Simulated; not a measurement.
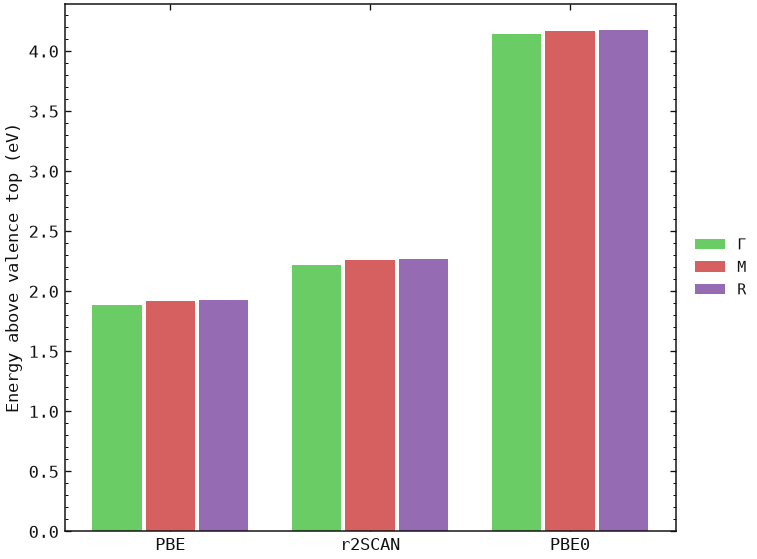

Lowest conduction level at each named k point, counted from the valence-band top at Γ, by several methods on one cell of rutile TiO₂, space group P4_2/mnm, 6 atoms in the cell, relaxed with r2SCAN; a = 4.597 Å, c = 2.954 Å (tetragonal axes). All runs are without spin-orbit coupling and carry no moments. The cell is at 5 GPa in PBE.

```csv
method,program,Γ (eV),M (eV),R (eV)
PBE,unnamed code,1.89,1.92,1.93
r2SCAN,unnamed code,2.22,2.26,2.27
PBE0,unnamed code,4.14,4.17,4.18
```

**Estimate the HSE06 values. It was run as: HSE06, built-in PAW set, 4×4×6 k mesh, 420 eV cutoff, fixed occupations.**

HSE06 screens off the long-range part of PBE0's exact exchange, so it lies between PBE and PBE0, here 0.76 eV under PBE0 at Γ. HSE06 gives 3.38 eV at Γ, 3.41 eV at M and 3.42 eV at R, which is +1.49 eV from PBE at Γ.

**Does HSE06 shift these levels rigidly from PBE?**

The shifts are +1.49 eV at Γ, +1.49 eV at M and +1.49 eV at R, and at points that aren't plotted +1.58 eV (Z), +1.56 eV (X) and +1.56 eV (A): over the named points that both runs hold, a spread of 0.10 eV on a mean of 1.53 eV, so one shift describes them well.

**How do the methods rank at Γ?**

From low to high: PBE 1.89, r2SCAN 2.22, HSE06 3.38, PBE0 4.14 eV.

Settings. PBE: built-in PAW set, 6×6×8 k mesh, 420 eV cutoff, Fermi-Dirac smearing of 0.02 eV. r2SCAN: built-in PAW set, 6×6×8 k mesh, 500 eV cutoff, fixed occupations. PBE0: built-in PAW set, 4×4×6 k mesh, 420 eV cutoff, fixed occupations.

r2SCAN, HSE06 and PBE0: the PAW data sets were made with another functional. LDA, GGA and most meta-GGA functionals understate gaps. HSE06 and PBE0: the k mesh is thin for exact exchange.

Wall time of the runs with 6 atoms in the input: PBE band structure, 2 s; r2SCAN single point, 3.8 s; HSE06 single point, 37 s; PBE0 single point, 38 s. They ran on 4 threads of Arm Neoverse V2. Launch command: `dft run input.yaml --threads 4 --pin off --max-ram 6451MiB --backend cpu --events-out ev --progress --plain --runs-dir out`. Each time covers all that its run computed. The hosts were shared with other jobs. The program was a development build.
